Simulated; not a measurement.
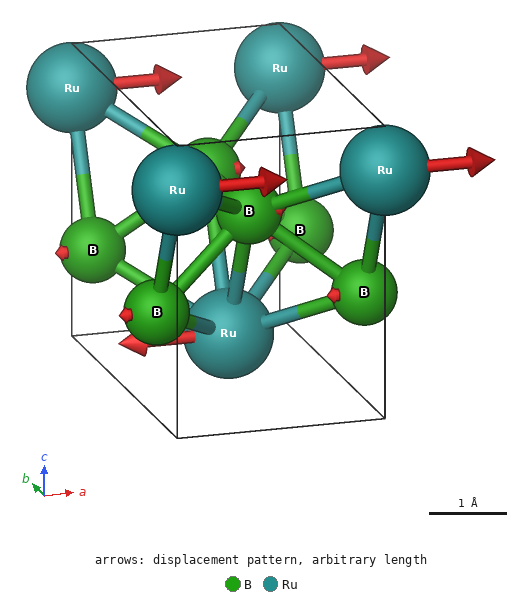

The lowest optical mode of crystalline B2Ru, space group Pmmn (No. 59), at the zone centre. The red arrows give the relative displacements of the atoms. Style: ball-and-stick. Shown: the cell of the calculation, slightly off an axis.

Method: DFT PBEsol, scalar-relativistic, plane waves, PAW.

Input file:
```yaml
crystal:
  lattice:
    - [2.8537035423, 0.0, 0.0]
    - [0.0, 4.6202695922, 0.0]
    - [0.0, 0.0, 4.0237771385]
  atoms:
    - { symbol: B, position: [0.0, 0.8036664224, 0.3629673679] }
    - { symbol: B, position: [0.0, 0.1963335776, 0.3629673679] }
    - { symbol: B, position: [0.5, 0.3036664224, 0.6370326321] }
    - { symbol: B, position: [0.5, 0.6963335776, 0.6370326321] }
    - { symbol: Ru, position: [0.0, 0.0, 0.849429655] }
    - { symbol: Ru, position: [0.5, 0.5, 0.150570345] }
basis:
  ecutwfc: 420
kpoints:
  mp_grid: { grid: [12, 8, 10] }
hamiltonian:
  xc: pbesol
scf:
  occupations: { method: fermi_dirac, width: 0.15 }
output:
  eigenvalues: true
phonons:
  method: dfpt
  eigenvectors: true
```

Run as
```bash
dft run input.yaml --threads 2 --pin off --max-ram 7168MiB --backend cpu --events-out ev --progress --plain --runs-dir out
```

The frequencies depend somewhat on the k-mesh and the smearing.

> Is this crystal at a minimum with respect to the drawn distortion?

Yes: this softest mode has a real frequency, and so have all others here. That speaks for this wave vector alone: the rest of the zone wasn't checked in this run. This is the B₂g mode at 17.4 meV, the lowest optical level, Raman-active by symmetry. All motion is along a; atoms of one kind move against one another, with no net shift of any sublattice; the kinetic energy is shared as Ru 99 %, B 1 %.

The PBEsol phonon run behind this took 2 min (wall time) on 2 threads of Arm Neoverse V2, with a peak memory of 1.5 GiB. The host was shared, and the program was a development build.
